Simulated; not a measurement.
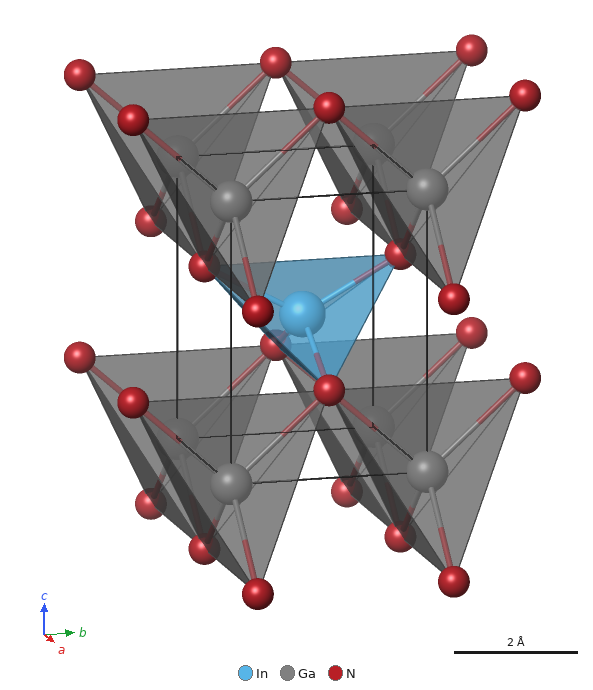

View slightly off an axis, drawn as a polyhedral model. The lines enclose the conventional unit cell; boundary atoms appear with their images. Some atoms of the next cells are drawn as well.

Lattice: a = 3.326 Å, b = 3.326 Å, c = 4.753 Å, α = 90.00°, β = 90.00°, γ = 90.00°.

Sticks mark Ga–N up to 2.51 Å, In–N up to 2.39 Å (cut-off distances).

The composition is InGaN$_{2}$.

Determine the space group.

P-4m2 (No. 115), with In on 1c, Ga on 1a and N on 2g.

Give the coordination environment of Ga.

Four N in a distorted tetrahedral arrangement at about 2.2 Å.

What does the coordination shell of In look like?

Each In has four N in a distorted tetrahedral arrangement at about 1.9 Å.

What kind of network do the bonds form?

The bonds build a three-dimensional framework.

Which coordination polyhedra are shown, and how do they join?

The polyhedra are GaN4 tetrahedra and InN4 tetrahedra; they share corners.

The cell started as a structure listed in the Materials Project, with elements exchanged, so it need not be a known form of the compound. The cell was then strained or its atoms displaced on purpose. It was the input of a calculation with the program.

At this level of theory the cell isn't at rest (compressed, at 34 GPa and force components up to 8.6 eV/Å), so its distances can differ from those at equilibrium, the more so the softer the solid.

The PBE single point behind this (4 atoms in its input) took 20 s of wall time on one thread (processor not recorded). The program was a development build.
